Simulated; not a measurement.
System: BN.

```
CELL_PARAMETERS angstrom
3.60963 0.00000 0.00000
0.00000 0.00000 -3.60963
0.00000 3.60963 0.00000
ATOMIC_POSITIONS crystal
B 0.50000 0.50000 0.00000
B 0.00000 0.50000 0.50000
B 0.00000 0.00000 0.00000
B 0.50000 0.00000 0.50000
N 0.75000 0.75000 0.25000
N 0.25000 0.75000 0.75000
N 0.25000 0.25000 0.25000
N 0.75000 0.25000 0.75000
```

Space group F-43m; a cell that goes back to a database of computed crystals (as listed there, or changed since), not necessarily the ambient phase.

Computed with DFT r2SCAN, scalar-relativistic, plane waves, PAW.

### What will maps of the valence pseudo-density and electron localisation function show?

B–N (1.56 Å): the density is about 1.5 e/Å³ at the midpoint; the ELF peaks at about 0.95 between the atoms, as expected for a shared but strongly polarised pair.

### Metal or insulator at this level of theory?

It is gapped, with a Kohn–Sham gap of 5.0 eV at the computed k-points, an upper bound to the gap of this method.

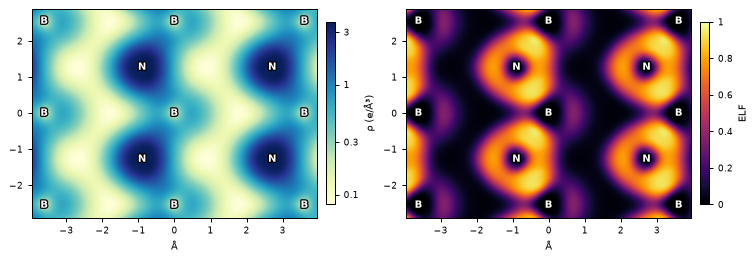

Computed valence pseudo-density and electron localisation function on the (110) plane of the conventional cell, in this order. 

A run of the r2SCAN single point behind this (2 atoms in its input) needed 1.1 s (wall time) on 2 threads of Arm Neoverse V1, with a peak memory of 0.29 GiB. Command: `dft run input.yaml --threads 2 --pin off --max-ram 5120MiB --backend cpu --events-out ev --progress --plain --runs-dir out`. The host was shared, so the time is rough. The program was a development build.
